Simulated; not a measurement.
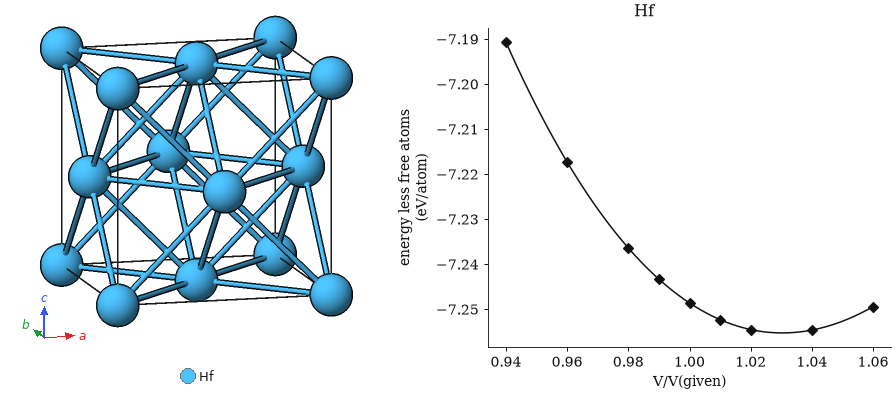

The figure shows the energy less free atoms against V/V(given) for Hf, space group Fm-3m (No. 225). The conventional cell is drawn beside the plot.

Starting cell:
```xyz
1
Lattice="0.0000 2.2200 2.2200 2.2200 0.0000 2.2200 2.2200 2.2200 0.0000" Properties=species:S:1:pos:R:3 pbc="T T T"
Hf    0.0000    0.0000    0.0000
```

Computed with an electronic-structure code: periodic Kohn-Sham DFT of a crystal at fixed atoms, scaled to the stated factor times the given cell, energy less spherical unpolarised free atoms. Level: PBE.

method all-electron LAPW; relativity scalar; k mesh 13×13×13; occupations Fermi–Dirac; smearing width 0.03 eV; basis error target 1 (meV/atom); nucleus Gaussian.

V(given) is 21.88 Å³/atom.

> What equilibrium volume and bulk modulus follow from the curve?

A third-order Birch–Murnaghan fit gives V0 = 22.55 Å³/atom, B0 = 104 GPa and B′ = 3.4.

Note: no spin-orbit coupling on heavy atoms.

Cost: 8 timed runs behind this needed 12 to 22 s of wall time each (median 13 s), on one thread of Arm Neoverse V1. Launch command: `dft run input.yaml --threads 1 --pin off --max-ram 3072MiB --backend cpu --events-out ev --progress --plain --runs-dir out`. The hosts were shared, and the program was a development build.
